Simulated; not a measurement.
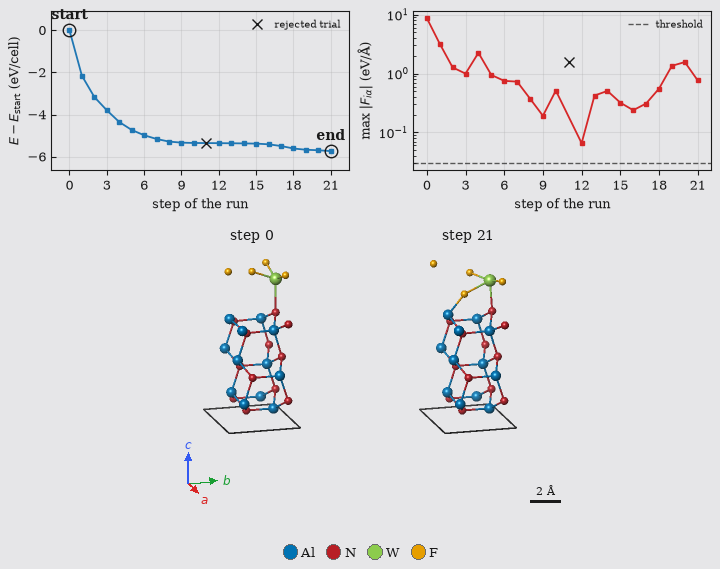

First and last geometry of a constrained relaxation of a slab of composition Al$_{12}$WN$_{12}$F$_{4}$ (cut from the P6_3mc phase), with the history of the run. The picture is a ball-and-stick view of the cell of the calculation, outlined in the plane, without the vacuum (origin shifted), seen slightly off an axis.

Case: WF4 put at a top N site. The slab is the (1 0 0) face of AlN with WF4 on it. 12 atoms are held fixed.

Computed with an electronic-structure code, DFT PBE+D3(BJ), scalar-relativistic, plane waves, PAW. (plane-wave cutoff 420 eV; k-point mesh 5 × 6 × 1; occupations gaussian; smearing width 0.05 eV; collinear spin; dipole correction; atoms relaxed in a fixed cell; force threshold 0.03 eV/Å; at most 70 steps)

> Did the run converge, and what did it change?

The run was cut off at its time limit before the relaxation converged, so the last structure is only a point on the way. The energy falls by 5.737 eV per cell of the calculation in 20 accepted moves (21 points after the start). Largest force component left free by the constraints: 8.7 eV/Å at the start, 0.77 eV/Å at the end. The line search rejected the trial step at point 11 of the run, counted from 0. The largest move is that of an F atom, 1.54 Å at 15° to the normal (−c side). By element the largest moves are F 1.54 Å, Al 0.33 Å, W 0.29 Å, N 0.10 Å. The cell stays as it was. Near-neighbour distances that change, for instance: Al–F 3.589 → 1.849 Å, F–W 1.860 → 2.169 Å, N–W 2.340 → 2.097 Å, Al–N 1.770 → 1.895 Å. New near contacts form, among them: Al–F (3.59 → 1.85 Å). Bond angles that change, for instance: N–W–F 112.0° → 73.9°, N–W–F 112.0° → 135.0°, F–W–F 136.0° → 153.9°. The program noted that the starting moments weren't kept.

| step | E − E(0), meV/atom | largest force component, eV/Å | note |
| --- | --- | --- | --- |
| 0 | 0.00 | 8.7344 |  |
| 1 | -74.49 | 3.2105 |  |
| 2 | -109.29 | 1.2713 |  |
| 3 | -130.93 | 0.9980 |  |
| 4 | -150.15 | 2.2496 |  |
| 5 | -163.18 | 0.9464 |  |
| 6 | -171.82 | 0.7516 |  |
| 7 | -177.98 | 0.7291 |  |
| 8 | -182.22 | 0.3751 |  |
| 9 | -183.95 | 0.1919 |  |
| 10 | -184.49 | 0.5139 |  |
| 11 | -183.98 | 1.5441 | rejected |
| 12 | -184.79 | 0.0657 |  |
| 13 | -184.97 | 0.4230 |  |
| 14 | -185.20 | 0.5072 |  |
| 15 | -185.55 | 0.3204 |  |
| 16 | -186.65 | 0.2386 |  |
| 17 | -189.47 | 0.3098 |  |
| 18 | -193.52 | 0.5544 |  |
| 19 | -195.60 | 1.3528 |  |
| 20 | -196.40 | 1.5671 |  |
| 21 | -197.83 | 0.7651 |  |

Limits of the set-up: the periodic images lie only 5.0 Å apart, so the values are limited by the cell's size.

The PBE+D3(BJ) relaxation behind this (29 atoms in its input) was stopped at its time limit after 1.8 h of wall time on 4 threads of Arm Neoverse V2, with a peak memory of 3.6 GiB. Launch command: `dft run input.yaml --threads 4 --pin off --max-ram 10240MiB --backend cpu --events-out ev --progress --plain --runs-dir out`. The host was shared with other jobs. The program was a development build.
